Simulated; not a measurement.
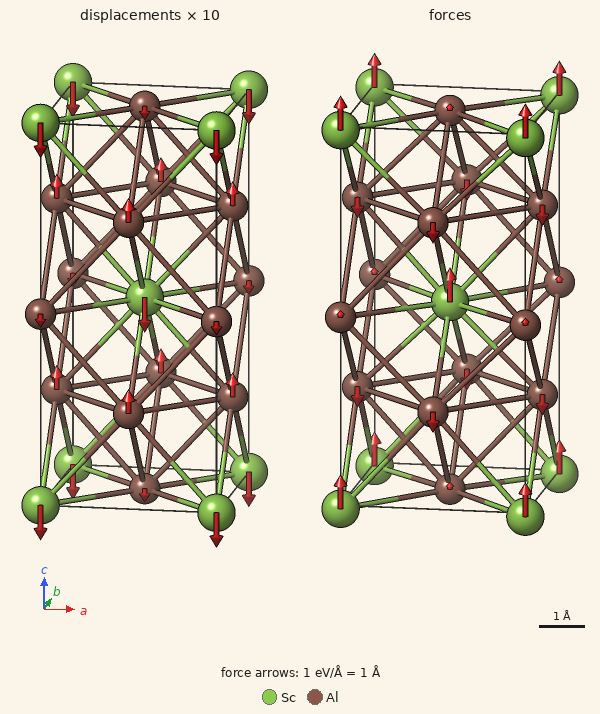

Left: a symmetric starting cell of ScAl3, with red arrows for the displacements applied to it (without the part that the change of the cell carries along). Right: the displaced structure with the computed forces. Besides, the cell is strained by −1.0 % along c and +5.0 % across it (volume +9.3 %). The picture is a ball-and-stick view of the conventional cell (2 times the calculation's cell), seen slightly off an axis. Lengths and directions refer to the drawn axes.

Level of theory: DFT PBE, scalar-relativistic, plane waves, PAW. (plane-wave cutoff 420 eV; k-point mesh 12 × 12 × 12; occupations gaussian; smearing width 0.1 eV; no spin polarisation)

**Where do the forces point?**

Atoms are displaced by up to 0.08 Å (root mean square over those that move 0.06 Å) relative to the cell: Sc 0.08 Å along −c. No relaxation follows. The starting cell wasn't computed here and needn't be at equilibrium, so the pressure needn't be due to the change alone. The pressure is −6.0 GPa (not all of it need come from the change, since the unchanged cell can be under pressure at this level too). The principal stresses (compression positive) are −2.2 GPa along c and −7.9 GPa across it. The largest force is 0.8 eV/Å, on the Sc atom, along +c. The forces point straight back along the displacements (cosine −0.99). Among the bonded contacts that change: Al–Sc 2.990 → 2.946 to 3.145 Å, Al–Sc 2.847 → 2.990 Å, Al–Al 2.847 → 2.990 Å, Al–Al 2.990 → 2.981 to 3.109 Å. The space group (tolerance 0.01 Å) goes from I4/mmm (No. 139) to I4mm (No. 107).

Timing: the PBE single point behind this (4 atoms in its input) took 27 s on one thread (processor not recorded). Command: `dft run input.yaml --threads 1 --pin off --max-ram 1331MiB --backend cpu --events-out ev --progress --plain --runs-dir out`. The program was a development build.
